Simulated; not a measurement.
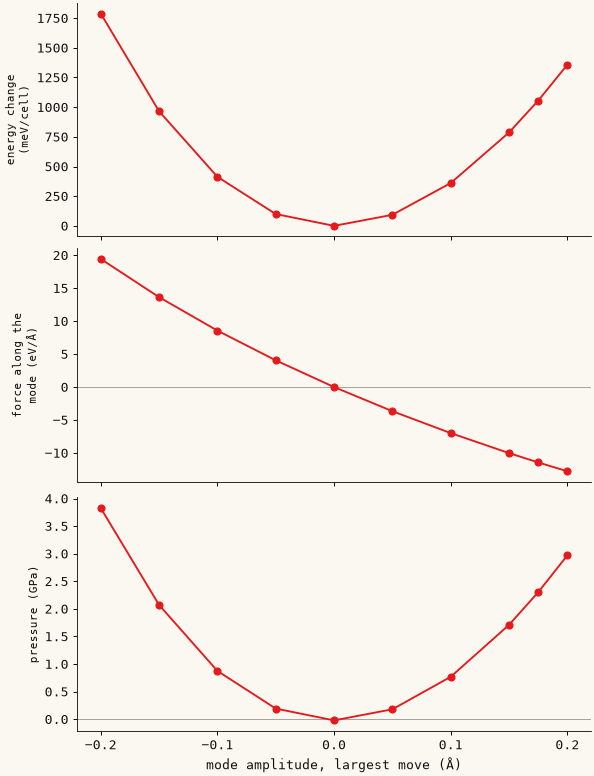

The figure shows the energy change, force along the mode and pressure against mode amplitude for Ge, space group Ia-3 (No. 206).

The given structure:
```yaml
crystal:
  lattice:
    - [-3.46966, 3.46966, 3.46966]
    - [3.46966, -3.46966, 3.46966]
    - [3.46966, 3.46966, -3.46966]
  atoms:
    - { symbol: Ge, position: [0.50000, 0.00000, 0.79584] }
    - { symbol: Ge, position: [0.79584, 0.50000, 0.00000] }
    - { symbol: Ge, position: [0.00000, 0.79584, 0.50000] }
    - { symbol: Ge, position: [0.70416, 0.70416, 0.70416] }
    - { symbol: Ge, position: [0.50000, 0.00000, 0.20416] }
    - { symbol: Ge, position: [0.20416, 0.50000, 0.00000] }
    - { symbol: Ge, position: [0.00000, 0.20416, 0.50000] }
    - { symbol: Ge, position: [0.29584, 0.29584, 0.29584] }
```

Displacement pattern for amplitude 1 (x, y, z for each atom, in the order of the cell):
```
atom      x      y      z
 Ge1   0.93   0.00   0.00
 Ge2  -0.60   0.64  -0.32
 Ge3  -0.71   0.11   0.54
 Ge4   0.82   0.53   0.22
 Ge5  -0.93   0.00   0.00
 Ge6   0.60  -0.64   0.32
 Ge7   0.71  -0.11  -0.54
 Ge8  -0.82  -0.53  -0.22
```

Calculation: a normal mode of the cell frozen into a crystal at growing amplitude, by plane-wave density functional theory with PAW datasets, free energies less that of the undisturbed cell, pressure positive in compression; scalar-relativistic. Level: PBEsol, no spin polarisation.

wave cutoff 420 eV; k mesh 8×8×8; occupations Gaussian; smearing width 0.15 eV; k shift (0, 0, 0) (mesh steps); start relaxed.

**Is the starting structure at a minimum along this coordinate?**

Yes: the energy rises on both sides of the starting structure, which is therefore a minimum along this path.

**What does the force along the mode do across the range?**

It falls from 19.4 eV/Å at mode amplitude −0.200 Å to −12.8 eV/Å at 0.200 Å, and changes sign near 0.000 Å.

**How does the pressure vary with mode amplitude?**

It goes from 3.827 GPa at mode amplitude −0.200 Å to 2.971 GPa at 0.200 Å, not monotonically, with a low of −0.021 GPa at 0.000 Å.

Cost: 10 of the runs behind this (PBEsol single point; inputs of 8 atoms) took 11 to 32 s of wall time each (median 23 s), on 2 threads of AMD EPYC 9R45 (Zen 5) or Arm Neoverse V2. Launch command: `dft run input.yaml --threads 2 --pin off --max-ram 5120MiB --backend cpu --events-out ev --progress --plain --runs-dir out`. The hosts were shared, so the times are rough. The program was a development build.
